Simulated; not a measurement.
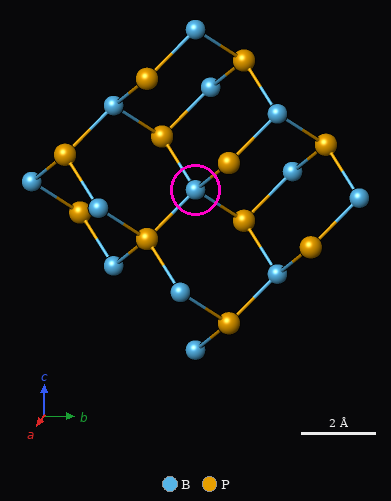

Perfect BP. Style: ball-and-stick. Shown: the atoms within 4.6 Å of one point, in a slice 4.2 Å thick across the line of sight, slightly off an axis.

These are results of an electronic-structure code, DFT PBE, scalar-relativistic, plane waves, PAW, not measurements. Set-up: plane-wave cutoff 420 eV; k-point mesh 2 × 2 × 2; occupations gaussian; smearing width 0.01 eV; mesh shifted by (0.5, 0.5, 0.5); collinear spin. The cell is small and the k-mesh coarse, so the numbers are rough. A uniform background neutralises the charged cell. The axes drawn are those of the host's conventional cell.

A boron atom is replaced by aluminium at the ringed place, in charge state +1. The supercell has 32 sites, and the atoms are relaxed at the host's cell.

> How do the neighbours respond?

In the host the B atom has 4 P at 1.97 Å; the Al atom ends with 4 P at 2.23 Å. Of the host's atoms, a phosphorus atom moves furthest from its site, by 0.26 Å.

The relaxed defect, seen from the same direction:

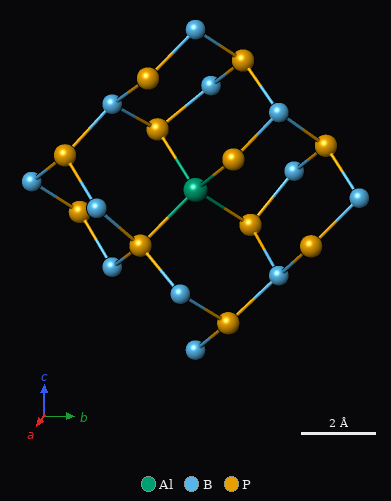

Wall time of the runs with 32 atoms in the input, where recorded: PBE single point, 1.7 s on 4 threads of Arm Neoverse V2; PBE relaxation, 16 s on 4 threads (processor not recorded). Each time covers all that its run computed. Some machines were shared, so the times are rough. The program was a development build.
